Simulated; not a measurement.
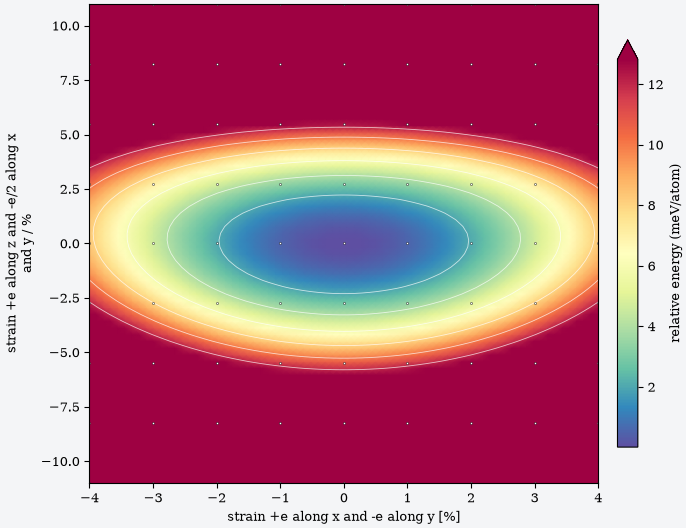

ZnSe (F-43m, No. 216; 2 atoms in the cell). The energy is mapped over two homogeneous strains. The first coordinate is: strain +e along x and -e along y; the second: strain +e along z and -e/2 along x and y. Nothing is relaxed (symmetry fixes all fractional coordinates). The scan uses a 9 × 9 grid; 45 points were computed and 36 follow by symmetry. Points are written as (first, second). Energies are in meV/atom, from the lowest grid point. Method: DFT LDA, scalar-relativistic, plane waves, PAW. Settings: cutoff 520 eV, k-mesh 8×8×8, gaussian smearing 0.05 eV, no spin polarisation.

In the figure: a smooth colour map with a few white contour lines, dots at the grid points, one colour for all values above the top of the scale. Between grid points the surface is interpolated.

Q: Where is the minimum, and how stiff is the crystal against these two strains (in GPa)?

A: The interpolated minimum is at 0.0 % and 0.0 %. Divided by the cell volume of 43.1 Å³, the second derivatives of the energy there are about 77 GPa along the first strain and 58 GPa along the second, with a cross term of about 0 GPa (clamped ions). Round the minimum the two coordinates are nearly uncoupled.

PAW datasets: the set soft_1.

Timing: the run behind this (2 atoms in its input) took 4.7 min on one thread of Intel Xeon 6975P-C (Granite Rapids). Command: `dft run input.yaml --threads 1 --pin off --max-ram 2048MiB --backend cpu --events-out ev --progress --plain --runs-dir out`. The host was shared, so the time is rough. The program was a development build.
